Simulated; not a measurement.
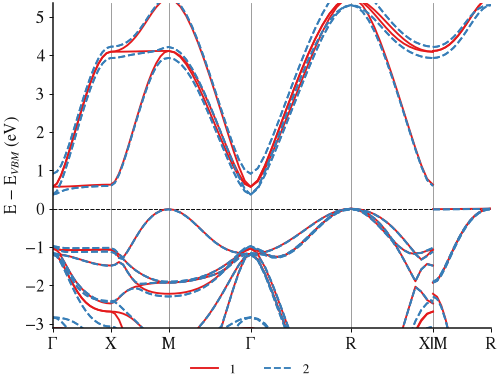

Band structures of WO₃, space group Pm-3m, 4 atoms in the cell (cubic a = 3.806 Å), by two methods on the same cell. Each is counted from its own valence-band top.

Which curve is which? The methods: PBEsol, PBEsol+SOC.

Answer. 1 is PBEsol; 2 is PBEsol+SOC. PBEsol gives a gap of 0.57 eV along the path and PBEsol+SOC gives a gap of 0.37 eV along the path. Spin-orbit coupling splits levels that are degenerate without it.

Settings. PBEsol: built-in PAW, no spin polarisation, no spin-orbit coupling, 7×7×7 k mesh, 420 eV cutoff, Fermi-Dirac smearing of 0.05 eV. PBEsol+SOC: built-in PAW, spin-orbit coupling, no magnetisation, 5×5×5 k mesh, 420 eV cutoff, Fermi-Dirac smearing of 0.05 eV.

Bands are joined in order of energy. The PAW data sets were made with another functional. LDA, GGA and most meta-GGA functionals understate gaps. The usual form of WO3 is monoclinic.

Cost: of two timed runs behind this (inputs of 4 atoms), the shorter took 10 s of wall time and the longer 27 s, on 1 to 2 threads of Intel Xeon at 2.3 GHz or Intel Xeon at 2.5 GHz (Skylake/Cascade Lake). The hosts were shared, so the times are rough. The program was a development build.
